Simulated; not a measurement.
Given this structure:

```xyz
2
Lattice="3.6828 0.0000 0.0000 0.0000 3.6828 0.0000 0.0000 0.0000 3.6828" Properties=species:S:1:pos:R:3 pbc="T T T"
Mg    0.0000    0.0000    0.0000
Tl    1.8414    1.8414    1.8414
```

**Describe what this structure looks like.**

The compound is MgTl. The space group is Pm-3m (No. 221); the lattice is primitive cubic. This arrangement goes by the name caesium chloride (CsCl, B2) type. With Z = 1, the cell contains 1 Mg, 1 Tl. The coordination shell of Mg holds eight Tl in a cubic arrangement at 3.19 Å. Tl is linked to eight Mg in a cubic arrangement at 3.19 Å. The bonds build a three-dimensional framework.

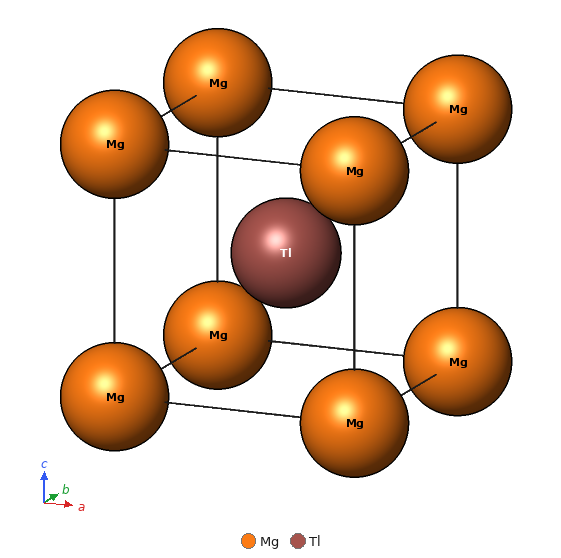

The structure above is drawn in spheres-only style and viewed slightly off an axis. The conventional unit cell is drawn as a box. Colours: magnesium orange, thallium brown.

Source of the structure: a structure as deposited in the Crystallography Open Database. The cell was then strained or its atoms displaced on purpose. It was run through an electronic-structure code as a DFT input.

Timing: the run behind this (2 atoms in its input) took 4 s of wall time on one thread of Intel Xeon Platinum 8488C (Sapphire Rapids), with a peak memory of 0.43 GiB. The host was shared with other jobs. The program was a development build.
